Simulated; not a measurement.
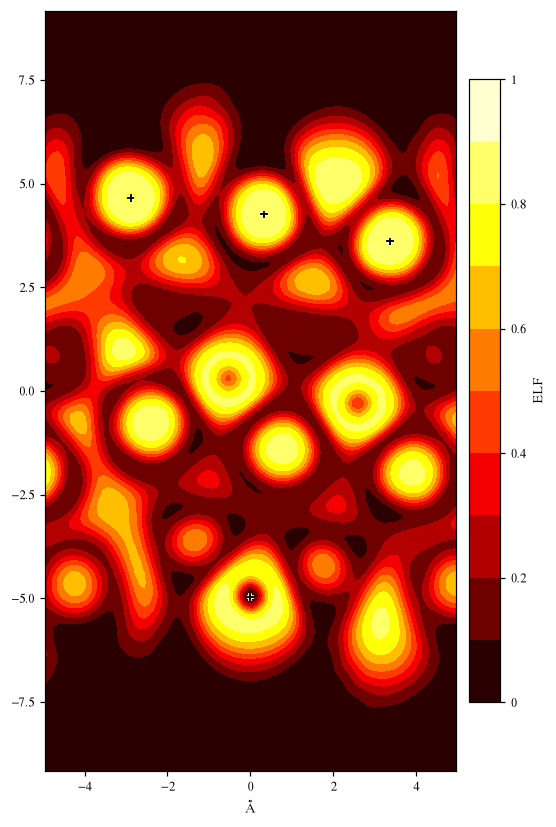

The electron localisation function on a plane through atoms (crosses mark nuclei in the plane).

Level of theory: DFT PBE, scalar-relativistic, plane waves, PAW.

Candidates:
A. Hf$_{3}$N$_{2}$ (slab), a = 3.23 Å, b = 8.01 Å, c = 25.48 Å, α = 90.00°, β = 90.00°, γ = 101.61°. 
B. TaAs$_{2}$, a = 9.44 Å, b = 3.42 Å, c = 7.84 Å, α = 90.00°, β = 119.71°, γ = 90.00°. Space group C2/m; a cell that goes back to a database of computed crystals (as listed there, or changed since), not necessarily the ambient phase.
C. IrW (slab), a = 2.78 Å, b = 4.49 Å, c = 27.89 Å, α = 90.00°, β = 90.00°, γ = 90.00°. Computed without spin polarisation.

Which candidate gave the map?

Candidate A: Hf$_{3}$N$_{2}$ on the (110) plane of the calculation cell, a cut from vacuum to vacuum, which holds N and Hf. Hf–Hf (3.11 Å): the ELF is about 0.25 at the midpoint (no shared electron pair shows on this line).

Cost: 3 timed runs behind this (inputs of 6 to 20 atoms) took 2.1 to 38 min of wall time each, on 4 to 8 threads of Arm Neoverse V1 or Intel Xeon at 2.5 GHz (Skylake/Cascade Lake). The hosts were shared with other jobs. The program was a development build.
